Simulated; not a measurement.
# TaN: band-structure calculation

TaN (Fm-3m, 2 atoms in the cell), computed with DFT PBE, spin-orbit coupling, plane waves, PAW.

The structure derives from an entry of the Crystallography Open Database. Figures and captions count atoms from 1; the log counts them from 0 in places.

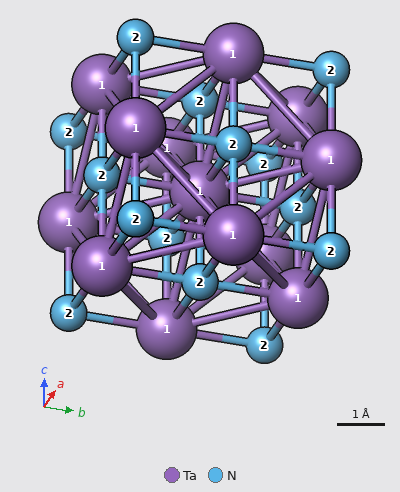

Figure 1. The structure as given in the input (ball-and-stick view of the cell 4 times as large as that of the calculation, set on its symmetry axes, seen at an oblique angle; atoms are numbered from 1 in the order of the input). An atom can appear more than once, as a periodic image.

Summary:

| quantity | value |
| --- | --- |
| outcome | converged |
| space group (tolerance 0.01 Å) | Fm-3m (225) |
| electrons treated | 18 |
| free energy | −10340.4588 eV |
| Fermi energy | 21.365 eV |
| gap on the k-point mesh | none (metallic) |
| net moment of the cell | 0.00 μB |
| integrated absolute moment | 0.00 μB |
| pressure | 0.00 GPa |
| largest force (length of the vector) | under 0.001 eV/Å |
| hardware | 4 threads of Arm Neoverse V2, 24 GiB of memory available, shared host |
| wall time | 51 s (CPU time 3.3 min) |
| peak memory | 0.9 GiB |

The program warns: starting moments were lost or changed; the SCF threshold is looser than advised for the printed stress.

Input:
```yaml
crystal:
  lattice:
    - [0.0, 2.2084007853, 2.2084007853]
    - [2.2084007853, 0.0, 2.2084007853]
    - [2.2084007853, 2.2084007853, 0.0]
  atoms:
    - { symbol: Ta, position: [0.5, 0.5, 0.5], spin: 0.05, spin_axis: [0.0, 0.0, 1.0] }
    - { symbol: "N", position: [0.0, 0.0, 0.0] }
basis:
  ecutwfc: 420
  ecutrho_ratio: 4
kpoints:
  mp_grid: { grid: [14, 14, 14] }
  band_path:
    path:
      - [[0.0, 0.0, 0.0], [0.5, 0.0, 0.5], [0.625, 0.25, 0.625]]
      - [[0.375, 0.375, 0.75], [0.0, 0.0, 0.0], [0.5, 0.5, 0.5], [0.5, 0.25, 0.75], [0.5, 0.0, 0.5]]
    npoints: 10
hamiltonian:
  xc: pbe
scf:
  occupations: { method: gaussian, width: 0.05 }
  lower_state_search: "off"
  n_extra_bands: 22
output:
  forces: true
  stress: true
  eigenvalues: true
  populations: true
  dos: { projected: true, de: 0.02, nscf_kmesh: { grid: [21, 21, 21] } }
  bader: false
  write_density: true
  write_potential: true
  elf: true
  volumetric_format: npy
magnetization:
  noncollinear: true
  spin_orbit: true
checkpoint:
  read: start.run
  write: ck
  compress: false
  write_wavefunctions: false
  write_every: 100000
```

Run as:
```bash
dft run input.yaml --threads 4 --pin off --max-ram 7168MiB --backend cpu --events-out ev --progress --plain --runs-dir out
```

Log:
```
Warning: output.stress: scf.convergence.dr2_threshold = 1e-7 eV (the SCF's general default) is looser than the 2e-10 eV advised for a printed stress (1e-10 eV for each atom of the cell: 2). What an SCF threshold leaves in a stress goes as its square root, and in the free energy as the threshold itself, and one threshold admits the most on a small cell: of the crystals measured, under no hybrid functional and no lock of the moments, on runs that ended without the residual-converged pass, on stresses that held no estimate of that error, the worst erred by over 100 MPa in a component at 1e-7 eV an atom and by under 5 at 1e-10. Set scf.convergence.dr2_threshold to 2e-10 eV or tighter. The threshold is an SCF's pass mark: one that does not reach it within its budget of iterations ends unconverged, or closes short of it on a stop that the run arms, and scf.convergence.dr2_threshold's page says what that costs each kind of run
scf.n_extra_bands = 22 over 18 filled bands (N_el = 18.0): the run solves 40 bands
Engine: dft, aarch64-unknown-linux-gnu
Pseudopotentials: kind: paw_fr
Pseudopotential: Ta, paw_fr, valence charge 13, recommended cutoff 420 eV (normal), Ta.paw#standard-fr
Pseudopotential: N, paw_fr, valence charge 5, recommended cutoff 420 eV (normal), N.paw#standard-fr
Functional definition: PBE
  parameter kappa = 0.804
  parameter beta = 0.06672455060314922
  exchange = pbe_x(kappa = kappa, mu = beta*pi^2/3)
  correlation = pbe_c(beta = beta)
Crystal: 2 atoms, lattice volume = 21.541 Å³
Basis set: ecut = 420 eV, 411 PW (Γ), exchange–correlation on 48×48×48 points (8 copies of the dense FFT grid, shifted against one another)
Bands: 40, of which v1, the nominal top of the filled ones, is band 18 counted from 1 (17 counted from 0)
Symmetry: 8 space group operations + 8 with time reversal
Magnetic group: BNS 139.537 (UNI 1197), of the structure as read, at distance tolerance 2.8e-5 Å
k-points: 244 of 2744 (time reversal used)
Projection manifold: j_resolved (fully-relativistic pseudo-atomic orbitals)
Non-local potential: Ta, projectors of the file, l = 0: 3, l = 1: 4, l = 2: 4, l = 3: 2
Non-local potential: N, projectors of the file, l = 0: 2, l = 1: 4, l = 2: 2
PAW form: soft (Blöchl's): semilocal exchange-correlation on the pseudo side does not see the compensation charge
PAW one-centre angular grid: Ta, 590 points (default); XC on 64 Gauss nodes
PAW one-centre angular grid: N, 110 points (default); XC on 64 Gauss nodes
Initial density: read from a saved state, or passed on in memory by an earlier SCF of this step, an earlier step, the calling program or the single point that the run made first
Stability of the state it starts from, as read at its close in the noncollinear treatment: not read negative (Ritz values of 1 − χ₀K, real part plus size of imaginary part, from 0.66 to 0.90, by its mixing steps under the symmetry group of the SCF that read it)
Starting moments: Σ|m| = 0.05 μB on 1 of 2 sites; this step starts from the density that it was given
Initial wavefunctions: pseudopotential atomic-orbital guess
Functional: x = pbe(κ = 0.804, μ = 0.2195149727645171), c = pbe(β = 0.06672455060314922)
iter 1 solved again at ethr=5.40e-7 eV; its pass at ethr=3.10e-3 eV (dr2=9.71e-5 eV) is discarded
SCF iter   1: F=—  HF=-10340.458824 eV  |F-HF|=—  |Δ(HF+E_count)|=         —  Δρ=1.29e-6  dr2=2.24e-10  dr2_m=1.46e-11  ethr=5.40e-7  |M|=1.24e-6 ∫|m|=1.85e-6 μB  |m|>n=0.0e0 m-floor=0.0e0 τ_xc=2.7e-13 mc-row=0.0e0  β_m=0.30  ⟨swp⟩=4.2  Hψ=70212  notcnv=0  defer=2
eigensolver tolerance schedule: the retry pair's looser diagonalisation over-reported the residual by 433823.95 of it (diagonalisation noise at an unbounded share of the residual, at the tolerance the schedule requests for it); recorded, not acted on — ethr = c·dr2/N_el stays at c = 1.0e-1
preconditioner: auto → none  [insulator: Δε(μ)=0.077 eV  Ē_g=19.308 eV  σ=0.050 eV  W_gap=0.72  n_scr=8 (ndim 8)  ℏωp=25.3 eV  f_vac=0.000  D(μ)=0.57/eV (n_scr^D=0)  ε∞_Penn≈2.7]
SCF iter   2: F=-10340.458824 eV  HF=-10340.458824 eV  |F-HF|=1.31e-10  |Δ(HF+E_count)|=   1.05e-8  Δρ=9.79e-7  dr2=1.75e-10  dr2_m=8.35e-12  ethr=1.24e-12  |M|=1.09e-6 ∫|m|=1.50e-6 μB  |m|>n=0.0e0 m-floor=0.0e0 τ_xc=9.2e-15 mc-row=0.0e0  ⟨swp⟩=10.5  Hψ=52004  notcnv=0
WARN: the starting moments were not kept: the SCF closed with an absolute magnetisation of 1.5e-6 μB, where they sum to 0.05 μB in size (1 site). That is at most 0.1 of that sum. Measured as dr2_m measures the in/out step, that magnetisation stands 8.6e-13 eV from none, at or under the dr2_threshold of 1.0e-7 eV: it is no larger than a step whose dr2_m would equal this threshold. The system may hold no moment; this SCF shows only that its start led to no more than that. This SCF took its magnetisation from a saved state (the deck's checkpoint.read, a session's seed or a resume), or from the single point or search that the run made first, and not from the starting moments. Where the run's atoms have moved since that state, how it is taken is a key of its own (checkpoint.density_extrapolation: follow_atoms, where typed, takes the whole of its magnetisation to them with its atoms, but for some exceptions; the density_extrapolation keyword of a session's seed is the same key). To be rid of a resumed run's state, run its deck in a fresh run directory. To be rid of the state of a single point that the run made first, give starting moments in the input or, where a deck that gives them still makes one, type scf.lower_state_search: off. To try another start, run it without that state.
SCF 1 converged in 2 iterations: F = -10340.458824 eV  dr2 = 1.75e-10
  greatest PAW one-centre occupation: 0.999 electrons in one spin orbital (limit 2), on the Ta atom at site 0 (counted from 0), in its partial waves of l = 0
NSCF: frozen V_eff on 62 k-points
NSCF: frozen V_eff on 726 k-points
SCF converged after 2 iterations
Magnetization: |M| = 0.0000 μB,  M = (-0.0000, +0.0000, -0.0000) μB
Absolute magnetization: 0.0000 μB (∫|m|, with the PAW one-centre terms)
  site 0: m = (-0.0000, +0.0000, -0.0000) μB, |m| = 0.0000 μB  (R = 0.91 Å)
  site 1: m = (-0.0000, -0.0000, -0.0000) μB, |m| = 0.0000 μB  (R = 0.91 Å)
Free energy (F): -10340.458824 eV
Harris-Foulkes:  -10340.458824 eV  (|F-HF|=1.31e-10)
Internal energy: -10340.458113 eV  (E = F + TS)
E sigma→0 (E₀):  -10340.458468 eV
Entropy (-TS):   -0.000711 eV (-0.355 meV/atom)
Fermi energy:    21.364671 eV
--- Per-component energies (eV) ---
  E_band       = -51.622431
  E_kinetic    = 500.253108
  E_local      = -592.160816  (includes V_loc(G=0)·N_el)
  E_nonlocal   = 56.523061
  E_hartree    = 199.046738
  E_xc         = -279.615267
  E_vxc        = -282.178659  (∫ρ·V_xc dr)
  E_paw        = -8543.663777  (= ΣΔE_a)
  E_vpaw       = -132.152638  (= ΣTr[D̂ρ^β])
  E_aug_tail   = 0.000152  (compensation charges beyond the density's cutoff)
  E_ewald      = -1680.841312
  E_smearing   = -0.000711  (= −TS)
  E_closure    = 0.000000  (closes the sum)
  Σ components = -10340.458824   (vs F -10340.458824, Δ=0.00e0)
--- Forces (eV/Å), atoms counted from 1 ---
  atom   1  Ta    -0.00000000    -0.00000000     0.00000000
  atom   2  N      0.00000000     0.00000000    -0.00000000
  max |Σ_I F_I| component: 8.27e-24 eV/Å
--- Stress (GPa, compression-positive) ---
        0.000460       0.000000      -0.000000
        0.000000       0.000460       0.000000
        0.000000       0.000000       0.000461
  P = ⅓ Tr σ = 0.0005 GPa (0.005 kbar)
--- Band table (eV; the first three rows and the last of 244) ---
  k-point 0: bands = ["-47.9392", "-47.9392", "-20.6793", "-20.6793", "-11.8556", "-11.8556", "-11.8556", "-11.8556", "2.6719", "2.6719", "17.4768", "17.4768", "17.6814", "17.6814", "17.6814", "17.6814", "19.2067", "19.2067", "19.2067", "19.2067", "19.5836", "19.5836", "21.5478", "21.5478", "21.5478", "21.5478", "22.8059", "22.8059", "30.5743", "30.5743", "45.0588", "45.0588", "45.0588", "45.0588", "45.2085", "45.2085", "45.6058", "45.6058", "47.5990", "47.5990"]
  k-point 1: bands = ["-47.9366", "-47.9365", "-20.6886", "-20.6886", "-11.8952", "-11.8952", "-11.8603", "-11.8603", "2.7925", "2.7925", "16.9545", "16.9545", "17.1808", "17.1808", "17.2281", "17.2281", "19.4353", "19.4353", "19.4472", "19.4472", "19.7967", "19.7967", "22.0274", "22.0274", "22.0279", "22.0279", "23.1828", "23.1828", "30.9478", "30.9478", "42.8820", "42.8820", "44.3331", "44.3331", "44.4111", "44.4111", "46.6227", "46.6227", "47.8187", "47.8187"]
  k-point 2: bands = ["-47.9291", "-47.9291", "-20.7148", "-20.7148", "-12.0037", "-12.0037", "-11.8735", "-11.8735", "3.1370", "3.1370", "15.7558", "15.7558", "16.3766", "16.3766", "16.3798", "16.3798", "19.8261", "19.8261", "19.9384", "19.9384", "20.2052", "20.2052", "23.1557", "23.1557", "23.1666", "23.1666", "24.0992", "24.0992", "31.9536", "31.9536", "40.4373", "40.4373", "42.2594", "42.2594", "42.5511", "42.5511", "47.2298", "47.2298", "48.1027", "48.1027"]
  k-point 243: bands = ["-47.8680", "-47.8680", "-20.9194", "-20.9194", "-12.5451", "-12.5451", "-12.1932", "-12.1932", "3.8948", "3.8948", "14.6608", "14.6608", "16.0342", "16.0342", "16.6687", "16.6687", "16.9960", "16.9960", "23.4918", "23.4918", "24.5916", "24.5916", "25.1660", "25.1660", "25.9613", "25.9613", "28.1400", "28.1400", "30.1354", "30.1354", "36.8559", "36.8559", "37.7315", "37.7315", "40.7704", "40.7704", "41.8635", "41.8635", "45.5995", "45.5995"]
--- Löwdin populations: 2 sites ---
  site symbol       q [e]
     0     Ta     12.1969
     1      N      5.7243
  spilling = 0.004380 (of n_electrons = 18.000000)
```

File populations.tsv:
```
# site	symbol	l	j	q
# orbitals = lowdin
# n_electrons = 18.000000
# spilling = 0.004380
0	Ta	0_5S	0.5	1.954243
0	Ta	0_6S	0.5	0.477538
0	Ta	1_5P	0.5	1.995854
0	Ta	1_5P	1.5	3.989788
0	Ta	2_5D	1.5	1.618470
0	Ta	2_5D	2.5	2.160960
1	N	0_2S	0.5	1.472017
1	N	1_2P	0.5	1.428158
1	N	1_2P	1.5	2.824126
```

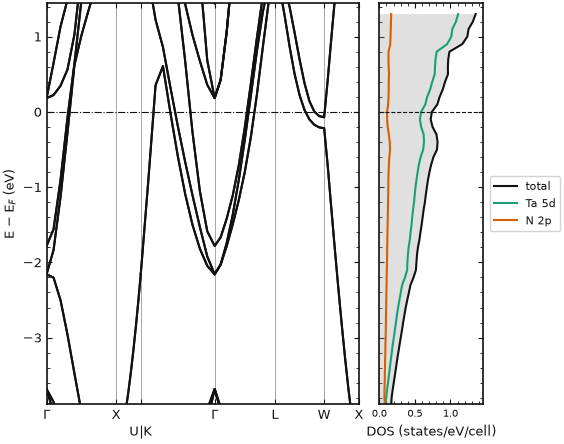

Figure 2. Band structure along Γ–X–U|K–Γ–L–W–X and density of states (projected on Löwdin-orthogonalised atomic shells), with energies from the Fermi level. Bands cross the Fermi level: a metal at this level of theory.

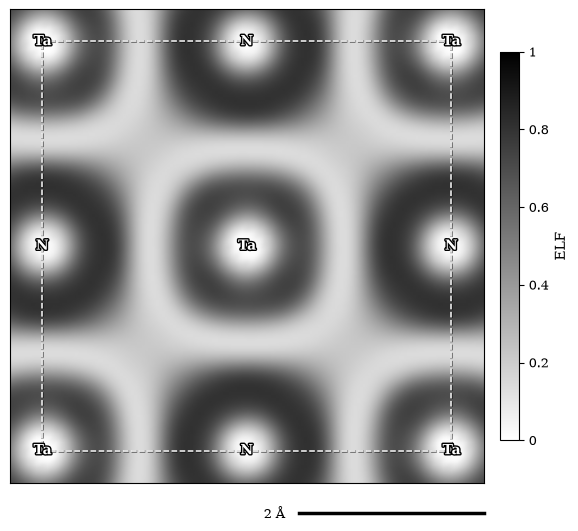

Figure 3. Electron localisation function on the (100) plane of the conventional cell. Ta–N (2.21 Å): the ELF is about 0.15 at the midpoint; a polar contact without a shared pair, in a metal. Ta–Ta (3.12 Å): the ELF is about 0.20 at the midpoint; no shared electron pair. The strong features right at Ta lie inside the PAW spheres (semicore, d or f shells) and say nothing about bonding. The plotted fields are those of the smooth pseudo-waves, so they aren't physical inside the PAW spheres.

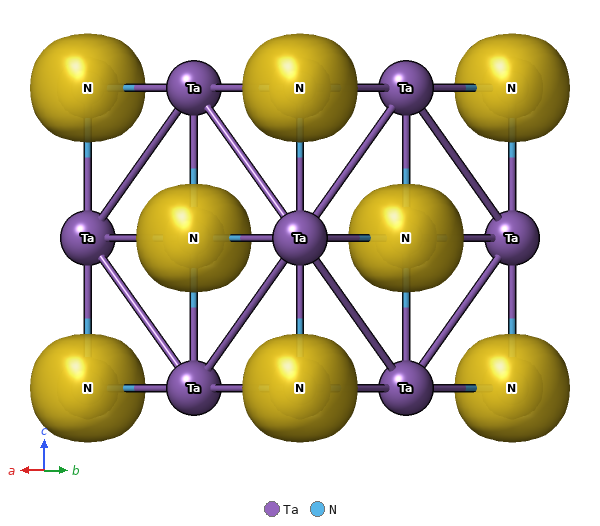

Figure 4. Isosurface of the ELF at 0.7 (yellow), seen along [110]. Core shells and regions of very low density are left out. Sticks mark near contacts. The outline is the cell set on symmetry axes. Values along some short contacts: Ta–N (2.21 Å): the ELF is about 0.15 at the midpoint (no shared pair; the contact is polar). Ta–Ta (3.12 Å): the ELF is about 0.20 at the midpoint; no localised pair between them.
